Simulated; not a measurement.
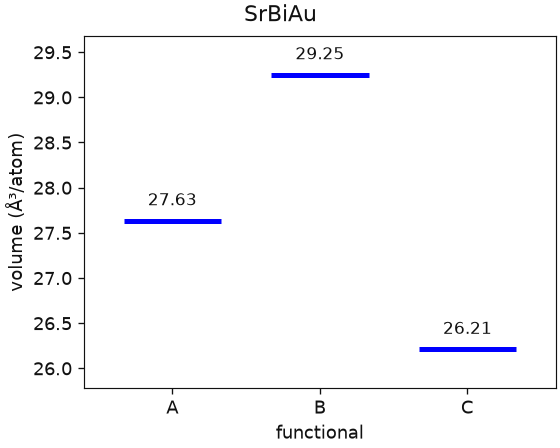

The figure shows the volume by functional for SrBiAu, space group P6_3/mmc (No. 194). The labels are replaced by letters. In alphabetical order the cases are: LDA; PBE; PBE+D3(BJ).

The cell holds 6 atoms.

Method: volume and cell lengths of one structure relaxed by several density functionals; plane waves with PAW datasets, Γ-centred k mesh. All runs: no spin polarisation.

- occupations: Gaussian
- smearing width: 0.1 eV

The space group named is that of the starting cell.

### Which letter stands for which functional?

A: PBE+D3(BJ) (27.6 Å³/atom); B: PBE (29.2 Å³/atom); C: LDA (26.2 Å³/atom).

Run times: 3 of the runs behind this (inputs of 6 atoms) took 58 s to 2.1 min of wall time each, on one thread of Arm Neoverse V1. The hosts were shared, and the program was a development build.
